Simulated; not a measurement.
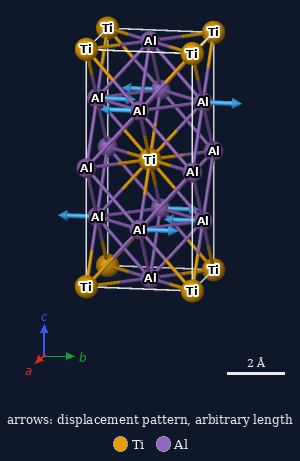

Phonons of a crystal of TiAl$_{3}$, space group I4/mmm (No. 139), at the zone centre. The optical levels lie at 196, 220 (×2), 253, 319, 331 (×2), 342 (×2) cm⁻¹. One mode is drawn. The blue arrows are the displacements of the atoms (eigenvector over the root of the mass), of arbitrary overall length and sign. A ball-and-stick model of the conventional cell (2 times the calculation's cell), seen slightly off an axis. Lengths and directions refer to the drawn axes.

Theory: DFT PBE, scalar-relativistic, plane waves, PAW. (plane-wave cutoff 420 eV; k-point mesh 18 × 18 × 18; occupations gaussian; smearing width 0.15 eV; no spin polarisation)

> To which level does it belong?

The level at 331 cm⁻¹. This is the E_g mode (doubly degenerate; one member of the set is drawn), optical level 5 of 6, counted from below, Raman-active by symmetry. The Ti and Al (2b) atoms stay at rest; atoms of one kind move against one another, with no net shift of their sublattice.

Time and hardware: the PBE phonon run behind this needed 4 min of wall time on 2 threads of Arm Neoverse V1, with a peak memory of 1.9 GiB. Command: `dft run input.yaml --threads 2 --pin off --max-ram 5120MiB --backend cpu --events-out ev --progress --plain --runs-dir out`. The host was shared, and the program was a development build.
